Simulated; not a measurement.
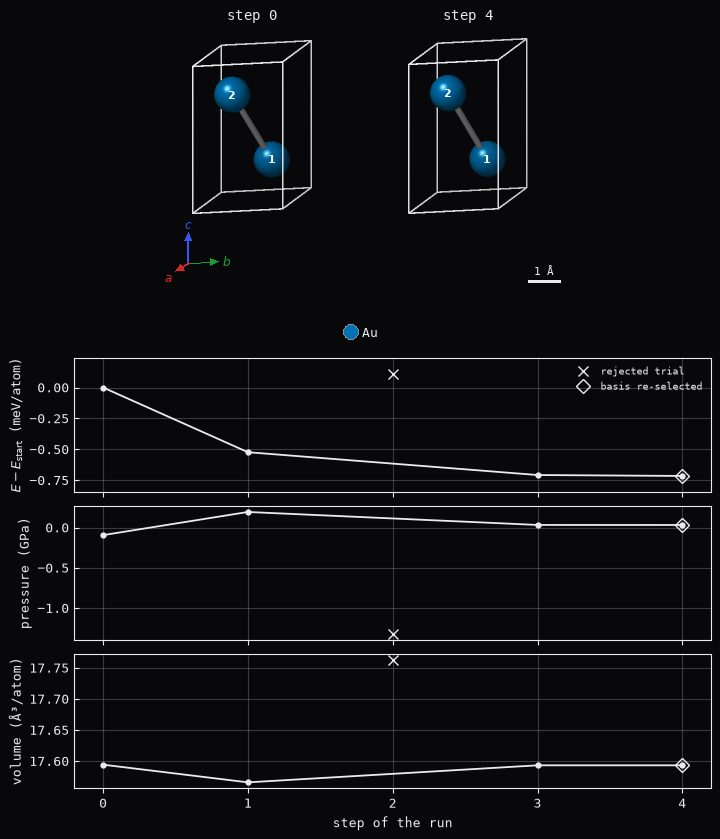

First and last geometry of a relaxation of a crystal of Au (a generated structure, set up in P6_3/mmc), with the history of the run. A ball-and-stick model of the cell of the calculation, seen slightly off an axis.

Case: Ag → Au on all its sites, cell and atoms relaxed.

Computed with an electronic-structure code, DFT r2SCAN, scalar-relativistic, plane waves, PAW.

Input file:
```yaml
crystal:
  lattice:
    - [2.909083384, 0.0, 0.0]
    - [-1.454541692, 2.5193401122, 0.0]
    - [0.0, 0.0, 4.8013005278]
  atoms:
    - { symbol: Au, position: [0.3333333333, 0.6666666667, 0.25] }
    - { symbol: Au, position: [0.6666666667, 0.3333333333, 0.75] }
basis:
  ecutwfc: 500
kpoints:
  mp_grid: { grid: [18, 18, 10] }
hamiltonian:
  xc: r2scan
scf:
  occupations: { method: gaussian, width: 0.1 }
output:
  forces: true
  stress: true
  eigenvalues: true
relax:
  adjacent_minimum: "off"
  f_tol: 0.01
  max_steps: 60
  cell: { stress_tol: 0.1 }
```

Command:
```bash
dft run input.yaml --threads 1 --pin off --max-ram 2560MiB --backend cpu --events-out ev --progress --plain --runs-dir out
```

Question: What do the curves and the structures tell?

Answer: It converged. The atoms keep their places relative to the cell (all moves are under 0.005 Å). The drawn cell changes at constant volume: a = b 2.909 → 2.890 Å (−0.7 %), c 4.801 → 4.865 Å (+1.3 %). Near-neighbour distances that change, for instance: Au1–Au2 2.930 → 2.950 Å, Au1–Au1 2.909 → 2.890 Å. The space group stays P6_3/mmc (No. 194). Over 2 accepted moves (4 points after the start) the energy falls by 0.7 meV per atom. All forces vanish by symmetry, so only the cell relaxes. The pressure goes from −0.09 to 0.03 GPa. The line search rejected the trial step at point 2 of the run, counted from 0. The SCF was repeated once at an unchanged geometry on a basis and grid sized afresh for the cell, which shifted the energy by less than 0.05 meV per atom at most.

Timing: the r2SCAN cell relaxation behind this (2 atoms in its input) took 34 s (wall time) on one thread of AMD EPYC 9R45 (Zen 5), with a peak memory of 0.62 GiB. The host was shared, and the program was a development build.
